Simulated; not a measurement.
Al (2 atoms in the cell), run with an electronic-structure code.

```
crystal:
  lattice:
    - [5.19248955, 0.0, 0.0]
    - [-2.59624477, 4.49682786, 0.0]
    - [0.0, 0.0, 8.93833975]
  atoms:
    - { symbol: Al, position: [0.6666666667, 0.3333333333, 0.75] }
    - { symbol: Al, position: [0.3333333333, 0.6666666667, 0.25] }
basis:
  ecutwfc: 420
kpoints:
  mp_grid: { grid: [24, 24, 12] }
hamiltonian:
  xc: pbe
  dispersion: d3bj
scf:
  occupations: { method: gaussian, width: 0.1 }
  max_iter: 60
output:
  forces: true
  eigenvalues: true
  stress: true
```

Run as:
```bash
dft run input.yaml --threads 1 --pin off --max-ram 2560MiB --backend cpu --events-out ev --progress --plain --runs-dir out
```

Q: How does the iteration go?

A: Converged, in 7 iterations. The residual falls at every step. The input holds a fault (a lattice typed in bohr). The SCF closed all the same, which doesn't make the results meaningful for the real system.

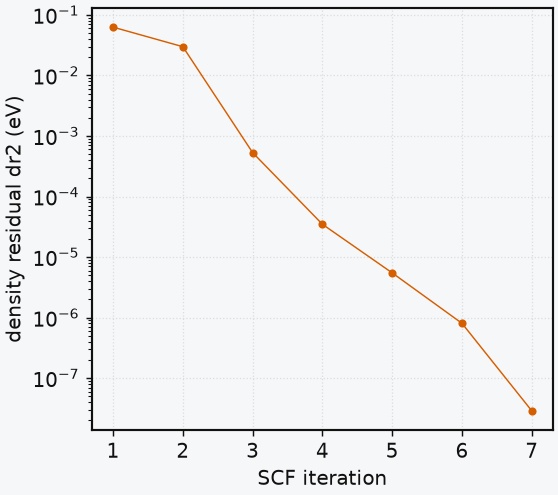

SCF iterations of a calculation: density residual dr2. The starting density is a sum of atomic densities corrected by a trained network.

Time and hardware: the run behind this (2 atoms in its input) took 26 s of wall time on one thread of Arm Neoverse V2, with a peak memory of 0.93 GiB. The host was shared with other jobs. The program was a development build.
